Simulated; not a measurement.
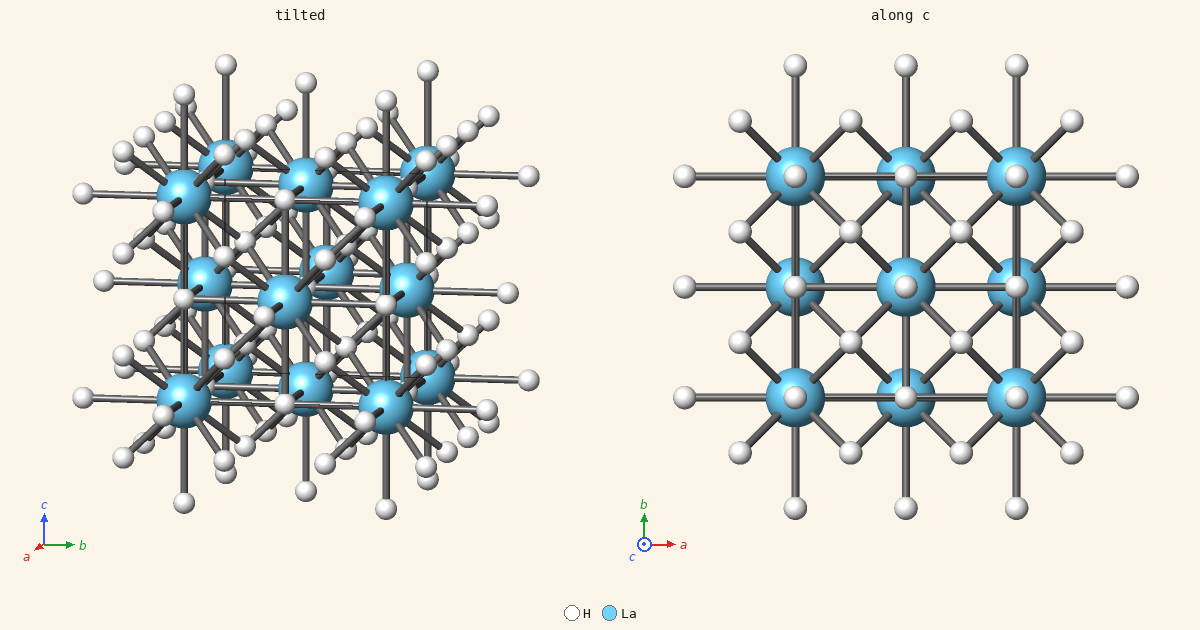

We look at a ball-and-stick model of the crystal slightly off an axis and along the c axis. Atoms at the boundary of the drawn cell (a repeat of the simulation cell) (the box) are drawn once for each face, edge or corner they touch. Some neighbours outside the box are added. Cell: a = 5.641 Å, b = 5.641 Å, c = 5.646 Å, α = 90.00°, β = 90.00°, γ = 90.00°.

What is this?

It has the composition LaH3. Within 0.01 Å the space group is Fm-3m (No. 225), face-centred cubic: D0₃ (BiF₃ or Fe₃Al type). It has 16 atoms to the cell (4 La, 12 H). The neighbours of La are 14 H at about 2.4 to 2.8 Å. The bonds build a three-dimensional framework.

Source of the structure: a structure listed in the Materials Project. The cell was then strained or its atoms displaced on purpose. It was relaxed at fixed volume with the program, DFT PBE, scalar-relativistic, plane waves, PAW.

Time and hardware: the PBE fixed-volume relaxation behind this (4 atoms in its input) needed 6.7 s of wall time on 4 threads of Intel Xeon Platinum 8259CL (Skylake/Cascade Lake), with a peak memory of 0.46 GiB. The host was shared, and the program was a development build.
